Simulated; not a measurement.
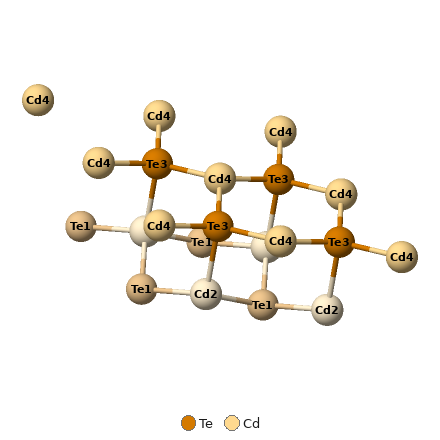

The system is Zn on a CdTe(111) slab cut from the F-43m phase, its upper half relaxed before the scan (4 atoms of substrate and one adsorbate in a 1 × 1 cell); the picture shows it without the atoms that are moved over the map. Zn is moved over the surface cell; relaxed at each place: the height of the adsorbate's atoms; substrate rigid; the origin of the map has the adsorbate above Cd4. Places are given modulo a cell vector. The map is drawn in real space over the plane of the surface. The scan uses a 9 × 9 grid; 19 points were computed and 62 follow by symmetry. Energies are in meV, from the lowest grid point. With one adsorbate in each 1 × 1 cell, its nearest image is 4.5 Å away, so neighbouring adsorbates interact. Computed with an electronic-structure code, DFT LDA, scalar-relativistic, plane waves, PAW. Settings: cutoff 420 eV, k-mesh 6×6×1, gaussian smearing 0.05 eV, no spin polarisation.

Range: position of Zn5 along the first surface vector from 0.000 to 0.889; position of Zn5 along the second surface vector from 0.000 to 0.889.

Predict the map.

Answer. The lowest grid point is at the top site over a surface Cd atom, (0/9, 0/9) of the cell vectors. A higher local minimum lies near a threefold hollow, (3/9, 6/9) of the cell vectors (51 meV above the lowest at that grid point). The highest grid point, a threefold hollow over a second-layer Te atom, (6/9, 3/9) of the cell vectors, lies 298 meV above the lowest. On the interpolated surface the easiest way out of the lowest well to the well at a threefold hollow, (3/9, 6/9) of the cell vectors passes a barrier of about 70 meV. At the lowest point the adsorbate has 1 Cd at 2.68 Å as nearest neighbours, at the highest 1 Te at 3.55 Å. Its relaxed height above the top atom is 2.68 Å at the lowest and 3.06 Å at the highest point.

| second ↓, first → | 0/9 | 1/9 | 2/9 | 3/9 | 4/9 | 5/9 | 6/9 | 7/9 | 8/9 |
| --- | --- | --- | --- | --- | --- | --- | --- | --- | --- |
| 8/9 | 9 | 22 | 52 | 100 | 128 | 100 | 52 | 22 | 9 |
| 7/9 | 40 | 52 | 67 | 74 | 74 | 67 | 52 | 40 | 35 |
| 6/9 | 107 | 100 | 74 | 51 | 74 | 100 | 107 | 106 | 106 |
| 5/9 | 181 | 128 | 74 | 74 | 128 | 181 | 208 | 215 | 208 |
| 4/9 | 181 | 100 | 67 | 100 | 181 | 249 | 278 | 278 | 249 |
| 3/9 | 107 | 52 | 52 | 107 | 208 | 278 | 298 | 278 | 208 |
| 2/9 | 40 | 22 | 40 | 106 | 215 | 278 | 278 | 215 | 106 |
| 1/9 | 9 | 9 | 35 | 106 | 208 | 249 | 208 | 106 | 35 |
| 0/9 | 0 | 9 | 40 | 107 | 181 | 181 | 107 | 40 | 9 |

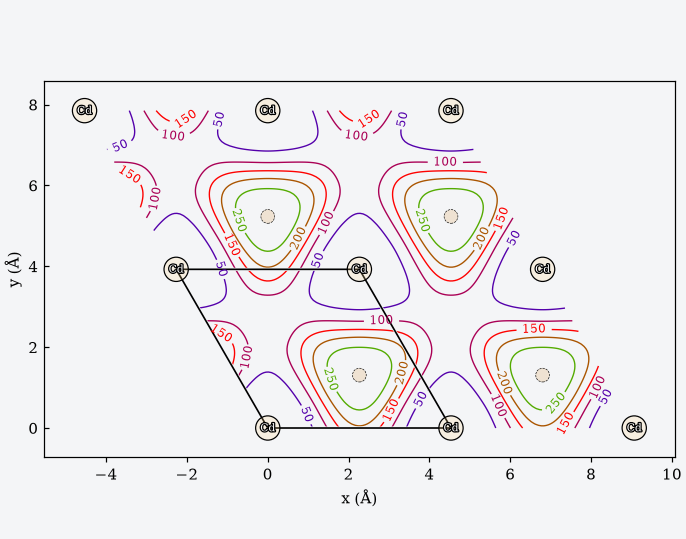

The picture shows contour lines labelled in meV, labelled circles for the atoms of the top layer and small ones for the second layer, the outline of one cell of the 2 × 2 shown. Between grid points the surface is interpolated.

Each point was launched as `dft run input.yaml --threads 1 --pin off --max-ram 3072MiB --backend cpu --events-out ev --progress --plain --runs-dir out`. The whole map (19 points run) took 27 min on 1 thread of Arm Neoverse V2, on a shared host.

PAW datasets: the set soft_1.
